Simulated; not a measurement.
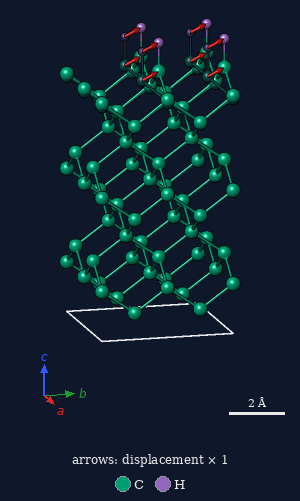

A constrained relaxation of a slab of composition HC11 (cut from the Fd-3m phase). The starting structure is drawn faded, the final one solid; red arrows show the displacements, at their true length.

Style: ball-and-stick. Shown: the 2 × 2 repeat of the cell, outlined in the plane, without the vacuum, slightly off an axis.

Case: CH put at a hollow C-C site. The slab is the (1 0 0) face of C with CH on it. 5 atoms are held fixed.

Computed with DFT PBEsol, scalar-relativistic, plane waves, PAW.

The input:
```yaml
crystal:
  lattice:
    - [2.5129226041, 0.0, 0.0]
    - [0.0, 2.5129226041, 0.0]
    - [0.0, 0.0, 28.0960707628]
  atoms:
    - { symbol: C, position: [0.0, 0.5, 0.3025334066] }
    - { symbol: C, position: [0.0, 0.0, 0.3341553481] }
    - { symbol: C, position: [0.5, 0.0, 0.3657772896] }
    - { symbol: C, position: [0.5, 0.5, 0.3973992312] }
    - { symbol: C, position: [0.0, 0.5, 0.4290211728] }
    - { symbol: C, position: [0.0, 0.0, 0.4605893679] }
    - { symbol: C, position: [0.5, 0.0, 0.4923580804] }
    - { symbol: C, position: [0.5, 0.5, 0.5235621663] }
    - { symbol: C, position: [0.0, 0.5, 0.5564206527] }
    - { symbol: C, position: [0.0, 0.0, 0.5842982129] }
    - { symbol: C, position: [0.5, 0.75, 0.6056535121], spin: 1.0 }
    - { symbol: H, position: [0.5, 0.75, 0.6448048942] }
basis:
  ecutwfc: 420
kpoints:
  mp_grid: { grid: [11, 11, 1] }
hamiltonian:
  xc: pbesol
scf:
  occupations: { method: gaussian, width: 0.05 }
output:
  forces: true
  eigenvalues: true
  populations: true
  write_density: true
  write_potential: true
  elf: true
  volumetric_format: npy
magnetization:
  spin_polarized: true
relax:
  adjacent_minimum: "off"
  f_tol: 0.03
  max_steps: 70
  constraints: [{ sites: [0, 1, 2, 3, 4] }]
efield:
  axis: 3
  dipole_correction: true
  ramp_width: 0.04
```

Launched with:
```bash
dft run input.yaml --threads 1 --pin off --max-ram 2560MiB --backend cpu --events-out ev --progress --plain --runs-dir out
```

> What did the optimiser do to the structure, and how much energy did it gain?

After 7 geometry steps the energy has fallen by 3.216 eV per cell of the calculation. The largest force component left free by the constraints goes from 6.7 to 0.0023 eV/Å. The largest moves, 0.70 Å, are those of C11 and H12. C11 goes at 64° to the normal (+c side). Largest moves by element: C 0.70 Å, H 0.70 Å. The cell stays as it was. Some distances before and after: C9–C11 1.971 → 2.478 Å, C9–C10 1.481 → 1.570 Å, C10–C11 1.528 → 1.482 Å, C8–C9 1.559 → 1.533 Å. Bond angles that change, for instance: C9–C10–C11 81.9° → 108.5°, C9–C10–C11 123.8° → 108.5°, C10–C9–C10 116.1° → 106.3°. The program noted that the starting moments weren't kept. The run may lie on a higher electronic state than the lowest, so the end point isn't shown to be the ground-state structure.

Limits of the set-up: the periodic images lie only 2.5 Å apart, so the values are limited by the cell's size.

The PBEsol relaxation behind this (12 atoms in its input) took 24 min (wall time) on one thread of Intel Xeon Platinum 8259CL (Skylake/Cascade Lake), with a peak memory of 0.68 GiB. The host was shared with other jobs. The program was a development build.
